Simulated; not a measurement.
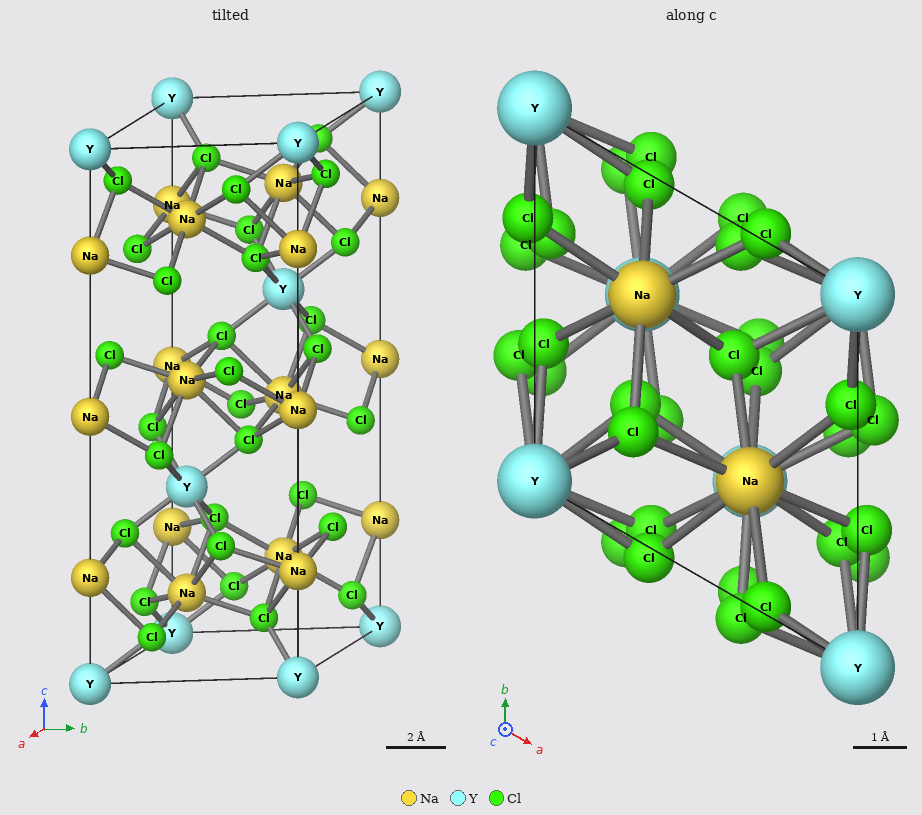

Ball-and-stick drawing of the structure, looking slightly off an axis and along the c axis. Thin lines show the conventional unit cell, with boundary atoms drawn in all their periodic places. Cell: a = 7.12 Å, b = 7.12 Å, c = 18.86 Å, α = 90.00°, β = 90.00°, γ = 120.00°.

The cell started as a structure listed in the Materials Project. Earlier steps of the study may have refined or changed the cell and positions. It went into a calculation with the program.

**Give a description of the structure.**

Formula: Na3YCl6. It belongs to space group R-3 (No. 148) and has a rhombohedral (trigonal R) lattice. In the cell are 9 Na, 3 Y, 18 Cl, which makes 3 formula units. Na is linked to six Cl at about 2.8 to 3.0 Å. Y bonds to six Cl in an octahedral arrangement at about 2.7 Å. Around each Cl lie three Na and one Y (about 2.8 to 3.0 Å to Na, 2.7 Å to Y). With all bonds counted the structure is a three-dimensional framework. Leaving out the bonds to Na, what remains is separate YCl6 groups.

Setup: DFT r2SCAN, scalar-relativistic, plane waves, PAW; plane waves up to 500 eV, k-points about 0.18 Å⁻¹ apart, Gaussian smearing of 0.02 eV, no spin polarisation.

**What is the electronic character?**

An insulator at this level, with a gap of 5.86 eV, indirect.

**Predict the Bader charges.**

Na +0.90 e; Y +2.20 e; Cl -0.81 e.

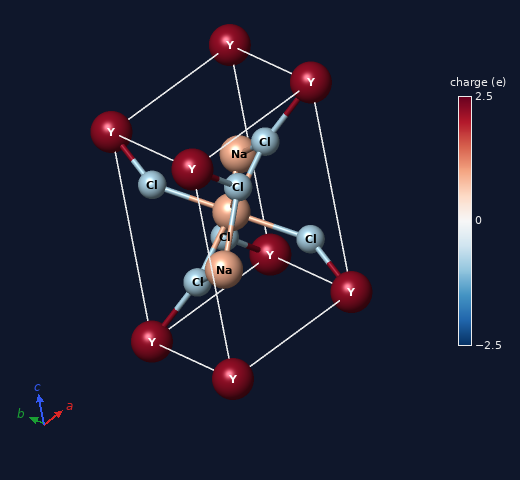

The atoms coloured by those charges. The run's cell of 10 atoms is drawn in a reduced setting, so axes and origin can differ from the first picture.

**Does the calculation find this structure at rest?**

No. The largest force is 0.03 eV/Å, on Cl. The pressure is -0.8 GPa, so the cell would contract.

The r2SCAN single point behind this (10 atoms in its input) took 3.3 min of wall time on 2 threads of Arm Neoverse V2, with a peak memory of 2.3 GiB. The command was `dft run input.yaml --threads 2 --pin off --max-ram 5120MiB --backend cpu --events-out ev --progress --plain --runs-dir out`. The host was shared, and the program was a development build.
